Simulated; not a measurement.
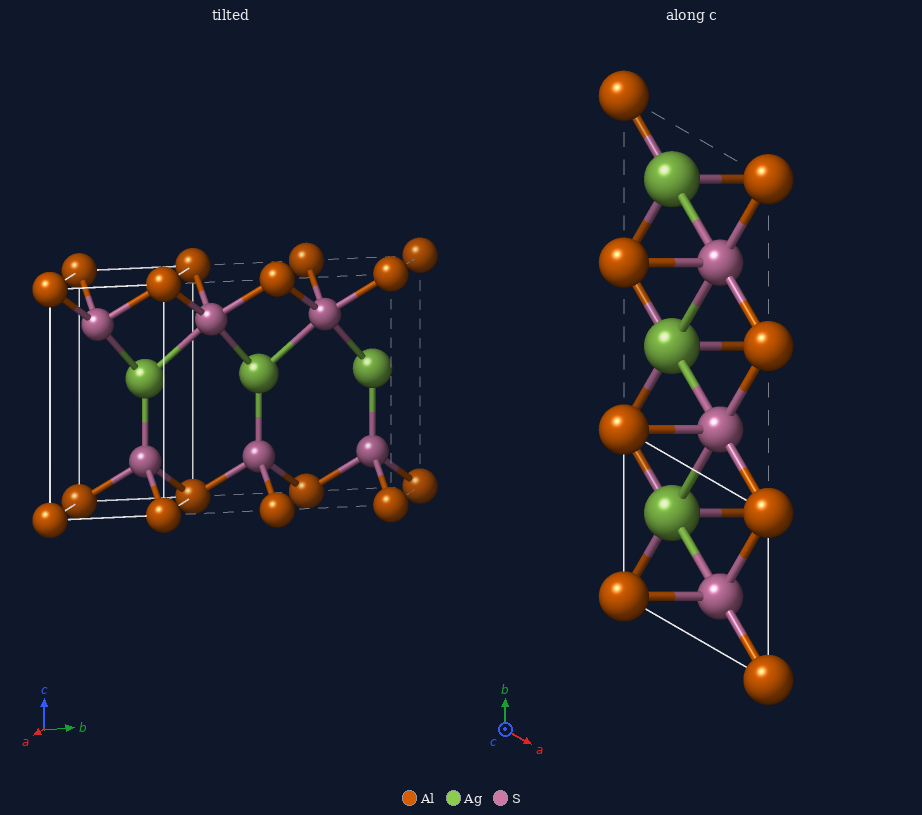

Ball-and-stick drawing of the structure, looking slightly off an axis and along the c axis. A 1×3×1 array of cells is drawn; the simulation cell has the solid edges.

The run was set up as follows:
```yaml
crystal:
  lattice:
    - [3.5525004777, 0.0, 0.0]
    - [-1.7762502388, 3.0765556606, 0.0]
    - [0.0, 0.0, 7.0452]
  atoms:
    - { symbol: Al, position: [0.0, 0.0, 0.0] }
    - { symbol: Ag, position: [0.3333333333, 0.6666666667, 0.545] }
    - { symbol: S, position: [0.3333333333, 0.6666666667, 0.186] }
    - { symbol: S, position: [0.6666666667, 0.3333333333, 0.814] }
basis:
  ecutwfc: 420
kpoints:
  mp_grid: { grid: [9, 9, 4] }
hamiltonian:
  xc: pbesol
scf:
  occupations: { method: gaussian, width: 0.05 }
output:
  forces: true
  stress: true
  eigenvalues: true
```

Setup: DFT PBEsol, scalar-relativistic, plane waves, PAW; a kinetic-energy cutoff of 420 eV, the zone sampled with 9×9×4 points, Gaussian smearing of 0.05 eV, no spin polarisation.

> Does the calculation give a band gap?

A semiconductor at this level, with a gap of 1.33 eV on the k-mesh (the true edges may lie between mesh points, so the gap can be somewhat smaller).

> Under what pressure is the structure?

The computed pressure is -5.0 GPa (stretched: it would shrink). The stress isn't hydrostatic: its largest component is 7.2 GPa in size.

The starting point was a structure as deposited in the Crystallography Open Database. The cell was then strained or its atoms displaced on purpose. An electronic-structure calculation with the program was run on it.

At this level of theory the cell isn't at rest (stretched, at -5 GPa and forces up to 0.9 eV/Å), so its distances can differ from those at equilibrium, the more so the softer the solid.

Time and hardware: the PBEsol single point behind this (4 atoms in its input) needed 3.9 s of wall time on one thread (processor not recorded). The program was a development build.
